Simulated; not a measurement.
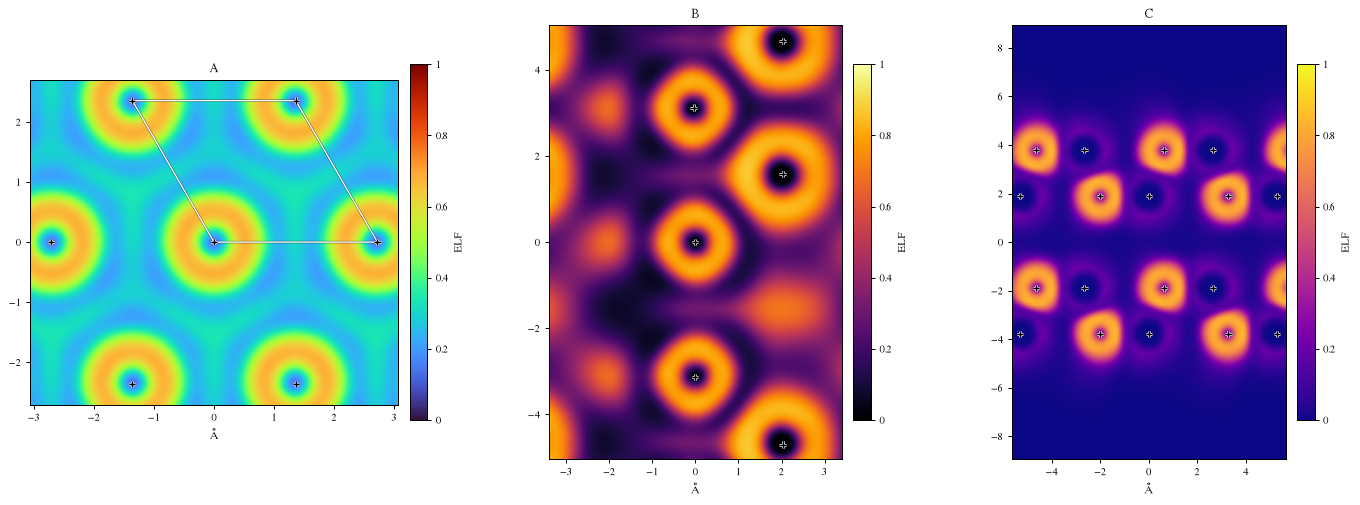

The ELF of 3 systems, each on a plane through atoms (crosses mark nuclei in the plane).

Level of theory: DFT PBE, scalar-relativistic, plane waves, PAW.

System 1: Zr$_{3}$S$_{2}$, the (100) plane of the conventional cell. Space group R32; a cell that goes back to a database of computed crystals (as listed there, or changed since), not necessarily the ambient phase; not relaxed (largest force 0.4 eV/Å); computed pressure about 2 GPa in this cell.

```
Zr S
1.0
     6.11276    0.00000    0.00000
    -3.05638    5.29381    0.00000
     0.00000    0.00000    9.36900
Zr S
9 6
Cartesian
  4.0473 3.5292 1.5615
  4.0473 0.0000 4.6845
  0.9909 1.7646 7.8075
  1.0327 1.7404 1.5615
  -2.0237 3.5051 4.6845
  1.0328 5.2697 7.8075
  4.0891 0.0241 1.5615
  1.0327 1.7887 4.6845
  -2.0237 3.5534 7.8075
  0.0000 3.5292 0.0135
  0.0000 0.0000 3.1366
  3.0564 1.7646 6.2595
  0.0000 3.5292 3.1095
  0.0000 0.0000 6.2324
  3.0564 1.7646 9.3555
```

System 2: Ru, the (001) plane of the conventional cell. Space group P6₃/mmc; a cell that goes back to a database of computed crystals (as listed there, or changed since), not necessarily the ambient phase; computed without spin polarisation.

```yaml
crystal:
  lattice:
    - [2.72000, 0.00000, 0.00000]
    - [-1.36000, 2.35559, 0.00000]
    - [0.00000, 0.00000, 4.29677]
  atoms:
    - { symbol: Ru, position: [0.33333, 0.66667, 0.25000] }
    - { symbol: Ru, position: [0.66667, 0.33333, 0.75000] }
```

System 3: ZnO (slab), the (100) plane of the calculation cell, a cut from vacuum to vacuum. Not relaxed (largest force 1.8 eV/Å).

```xyz
16
Lattice="3.2794 0.0000 0.0000 0.0000 5.2932 0.0000 0.0000 0.0000 24.4668" Properties=species:S:1:pos:R:3 pbc="T T T"
Zn    0.0000    5.2901    7.5000
O     0.0000    3.2833    7.5000
Zn    1.6397    2.6434    8.4467
O     1.6397    0.6367    8.4467
Zn    1.6397    5.2901   10.3402
O     1.6397    3.2833   10.3402
Zn    0.0000    2.6434   11.2868
O     0.0000    0.6367   11.2868
Zn    0.0000    5.2901   13.1800
O     0.0000    3.2833   13.1800
Zn    1.6397    2.6434   14.1266
O     1.6397    0.6367   14.1266
Zn    1.6397    5.2901   16.0201
O     1.6397    3.2833   16.0201
Zn    0.0000    2.6434   16.9667
O     0.0000    0.6367   16.9667
```

Which map belongs to which system?

Panel A is system 2, Ru: the plane holds Ru. Ru–Ru (2.72 Å): the ELF is about 0.30 at the midpoint. Panel B is system 1, Zr$_{3}$S$_{2}$: the plane holds Zr and S. Zr–S (2.56 Å): the ELF peaks at about 0.85 in the valence shell of S, 0.8 Å from its nucleus, and is about 0.25 at the midpoint; no shared electron pair shows on this line. Panel C is system 3, ZnO: the plane holds Zn and O. Zn–O (2.00 Å): the ELF peaks at about 0.85 in the valence shell of O, 0.6 Å from its nucleus, and is about 0.25 at the midpoint (no localised pair shows between them).

Wall time of the runs: PBE cell relaxation (2 atoms), 8.6 s on 4 threads; PBE single point (2 runs, 5 to 16 atoms), 20 to 46 s each on 1 to 4 threads. They ran on various Arm Neoverse and Intel Xeon processors. Launch command of the longest: `dft run input.yaml --threads 1 --pin off --max-ram 2560MiB --backend cpu --events-out ev --progress --plain --runs-dir out`. Each time covers all that its run computed. The hosts were shared, and the program was a development build.
